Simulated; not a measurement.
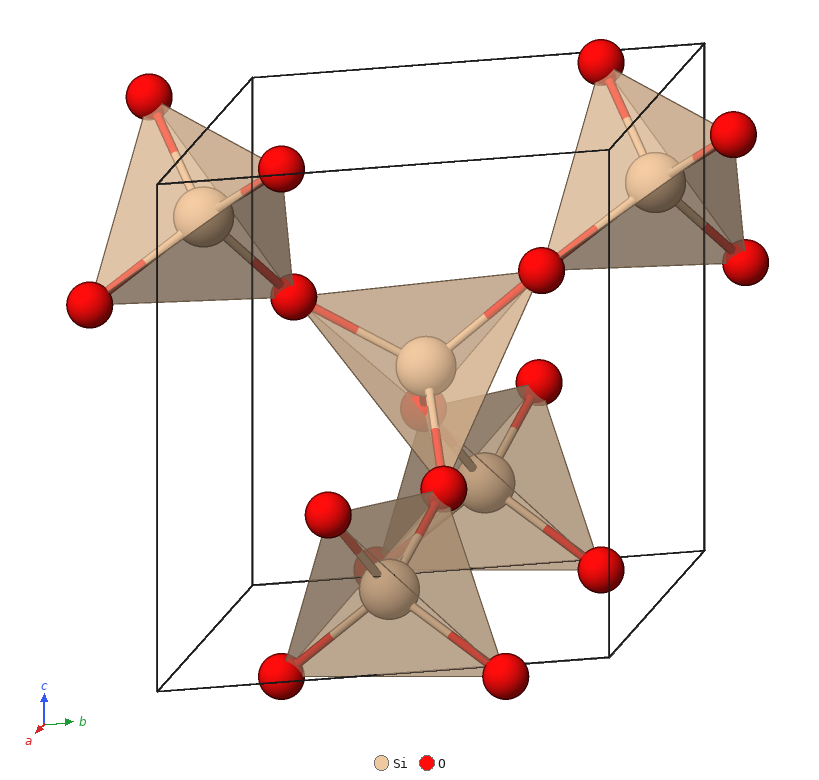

Polyhedral drawing of the structure, looking slightly off an axis. The box is the conventional unit cell; atoms on or close to its faces, edges and corners are drawn wherever they repeat. Some atoms of the next cells are drawn as well.

The composition is SiO2.

Question: What surrounds each Si atom?

Answer: Each Si has four O in a tetrahedral arrangement.

Question: Describe the environment of the O atoms.

Answer: Each O has two Si in a bent arrangement.

Question: Does the bonding give isolated units, chains, sheets or a framework?

Answer: The bonds build a three-dimensional framework.

Question: What are the polyhedra, and do they share corners, edges or faces?

Answer: The polyhedra are SiO4 tetrahedra; they share corners.

Starting structure: a structure listed in the Materials Project. The cell was then strained or its atoms displaced on purpose. It went into a calculation with the program.

Timing: a run of the PBE single point behind this (9 atoms in its input) took 4 s (wall time) on 2 threads of Arm Neoverse V2, with a peak memory of 0.35 GiB. The host was shared, and the program was a development build.
